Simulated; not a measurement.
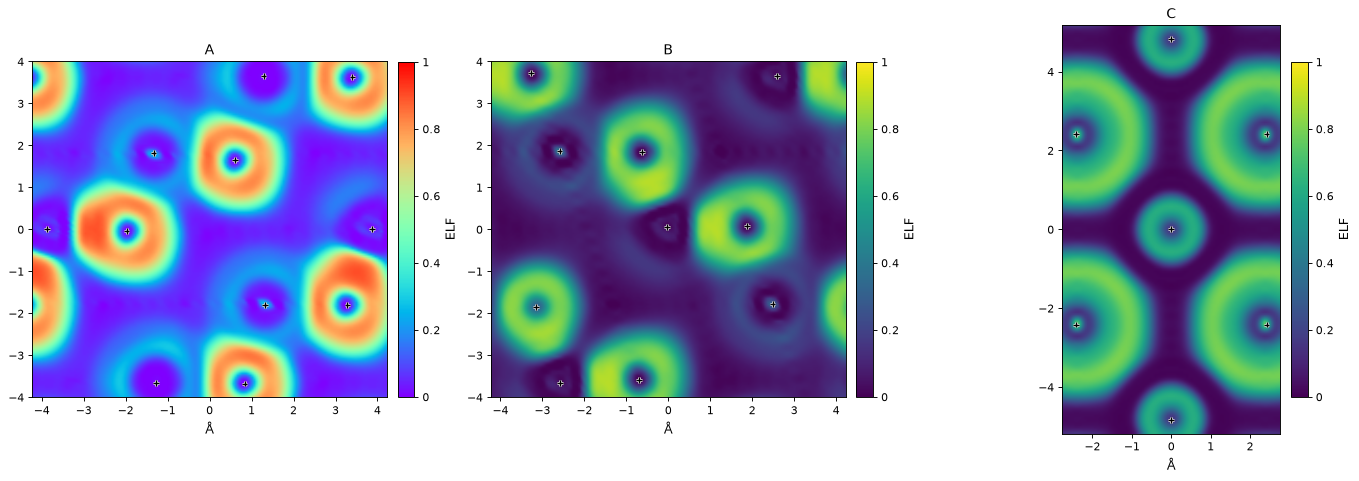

The electron localisation function of 3 systems, each on a plane through atoms (crosses mark nuclei in the plane).

The calculation used DFT PBE, scalar-relativistic, plane waves, PAW.

System 1: Al7InGa8N16 (cell charge +1, with a compensating background) (cell with a defect), the (101̄) plane of the calculation cell. Spin-polarised.

```cif
data_structure
_symmetry_space_group_name_H-M 'P 1'
_symmetry_Int_Tables_number 1
_cell_length_a 7.7506
_cell_length_b 7.7506
_cell_length_c 7.7506
_cell_angle_alpha 109.366
_cell_angle_beta 109.366
_cell_angle_gamma 109.682
_cell_volume 358.41
loop_
_atom_site_label
_atom_site_type_symbol
_atom_site_fract_x
_atom_site_fract_y
_atom_site_fract_z
_atom_site_occupancy
In1 In 0.00000 0.75000 0.25000 1
Al1 Al 0.25438 0.00438 0.75807 1
Al2 Al 0.25370 0.49562 0.25000 1
Al3 Al 0.74562 0.00370 0.25000 1
Al4 Al 0.00000 0.25000 0.75000 1
Al5 Al 0.50000 0.75000 0.75000 1
Al6 Al 0.50000 0.25000 0.25000 1
Al7 Al 0.74630 0.49630 0.74193 1
Ga1 Ga 0.74551 0.75003 0.50246 1
Ga2 Ga 0.99997 0.00243 0.99547 1
Ga3 Ga 0.00003 0.49551 0.50246 1
Ga4 Ga 0.50696 0.00449 0.50453 1
Ga5 Ga 0.74757 0.24304 0.99754 1
Ga6 Ga 0.25243 0.74997 0.99547 1
Ga7 Ga 0.25449 0.25696 0.50453 1
Ga8 Ga 0.49304 0.49757 0.99754 1
N1 N 0.00585 0.75585 0.52704 1
N2 N 0.25673 0.00673 0.00395 1
N3 N 0.25644 0.50912 0.50081 1
N4 N 0.75912 0.00644 0.50081 1
N5 N 0.00564 0.25832 0.99919 1
N6 N 0.50832 0.75564 0.99919 1
N7 N 0.50278 0.25278 0.49605 1
N8 N 0.72881 0.47881 0.97296 1
N9 N 0.99415 0.02119 0.25000 1
N10 N 0.24088 0.24168 0.74732 1
N11 N 0.27119 0.74415 0.25000 1
N12 N 0.74327 0.24722 0.25000 1
N13 N 0.99436 0.49356 0.75268 1
N14 N 0.49168 0.99088 0.74732 1
N15 N 0.49722 0.49327 0.25000 1
N16 N 0.74356 0.74436 0.75268 1
```

System 2: Al8Ga8N15O (cell with a defect), the (100) plane of the calculation cell. Spin-polarised.

System 3: NaI, the (001) plane of the conventional cell. Space group I4/mmm.

Match each panel to its system.

Panel A is system 1, Al7InGa8N16: the plane holds In, Al, Ga and N. Al–N (1.90 Å): the ELF peaks at about 0.90 between the atoms. Panel B is system 2, Al8Ga8N15O: the plane holds Al, Ga, O and N. Al–N (1.89 Å): the ELF peaks at about 0.90 between the atoms; a shared but strongly polarised pair. Panel C is system 3, NaI: the plane holds Na and I.

Wall time of the runs: PBE single point (2 atoms), 9.8 s on one thread; PBE relaxation (2 runs, 32 atoms), 2.2 to 2.5 min each on 4 threads. They ran on Arm Neoverse N1. Launch command of the longest: `dft run input.yaml --threads 4 --pin off --max-ram 6144MiB --backend cpu --events-out ev --progress --plain --runs-dir out`. Each time covers all that its run computed. The hosts were shared with other jobs. The program was a development build.
